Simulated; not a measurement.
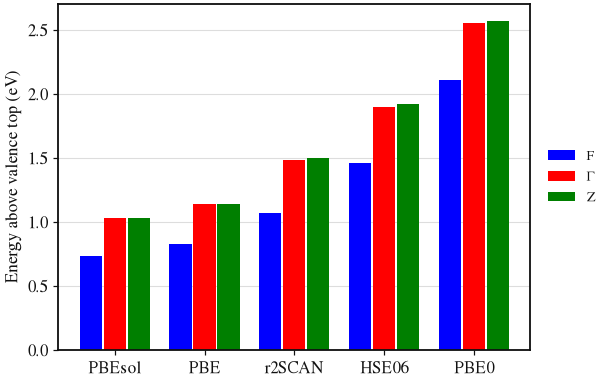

Lowest conduction level at each named k point, counted from the valence-band top at Γ, by several methods on one cell of GaP, space group R-3m, 4 atoms in the primitive cell; a = 3.886 Å, c = 19.292 Å (hexagonal axes). All runs are without spin-orbit coupling and carry no moments. In reduced coordinates of the cell that was run, F is (0.5, 0.5, 0) and Z is (0.5, 0.5, 0.5).

> Does HSE06 shift these levels rigidly from PBE?

The shifts are +0.63 eV at F, +0.76 eV at Γ and +0.78 eV at Z, and at points that aren't plotted +0.70 eV (L): over the named points that both runs hold, a spread of 0.15 eV on a mean of 0.72 eV, so one shift describes them only roughly.

> How do the methods rank at F?

From low to high: PBEsol 0.73, PBE 0.83, r2SCAN 1.07, HSE06 1.46, PBE0 2.11 eV.

> Do the methods agree on which of these conduction levels is lowest?

Yes: all put it at F.

```
method  program  F (eV)  Γ (eV)  Z (eV)
PBEsol  unnamed    0.73    1.03    1.03
   PBE  unnamed    0.83    1.14    1.14
r2SCAN  unnamed    1.07    1.48    1.50
 HSE06  unnamed    1.46    1.90    1.92
  PBE0  unnamed    2.11    2.55    2.57
```

Settings. PBEsol: built-in PAW, 8×8×8 k mesh, 420 eV cutoff, Fermi-Dirac smearing of 0.05 eV. PBE: built-in PAW, 8×8×8 k mesh, 420 eV cutoff, Fermi-Dirac smearing of 0.05 eV. r2SCAN: built-in PAW, 8×8×8 k mesh, 500 eV cutoff, Fermi-Dirac smearing of 0.05 eV. HSE06: built-in PAW, 6×6×6 k mesh, 420 eV cutoff, Fermi-Dirac smearing of 0.05 eV. PBE0: built-in PAW, 6×6×6 k mesh, 420 eV cutoff, Fermi-Dirac smearing of 0.05 eV.

These are five of the 6 methods that were run on this cell. The usual form of GaP is zincblende. PBEsol, r2SCAN, HSE06 and PBE0: the PAW data sets were made with another functional. LDA, GGA and most meta-GGA functionals understate gaps. HSE06 and PBE0: the k mesh is thin for exact exchange. In reduced coordinates of the cell that was run, L is (0.5, 0, 0).

Wall times with 4 atoms in the input: PBE single point, 2.1 s on 2 threads; PBEsol single point, 4.4 s on one thread; r2SCAN single point, 9 s on one thread; PBE0 band structure, 2.1 min on one NVIDIA H100 GPU, with 2 threads; HSE06 band structure, 2.4 min on one NVIDIA H100 GPU, with 2 threads. They ran on 1 to 2 threads of various AMD EPYC and Intel Xeon processors, plus one NVIDIA H100 GPU for 2 of the runs. Each time covers all that its run computed. The hosts were shared with other jobs. The program was a development build.
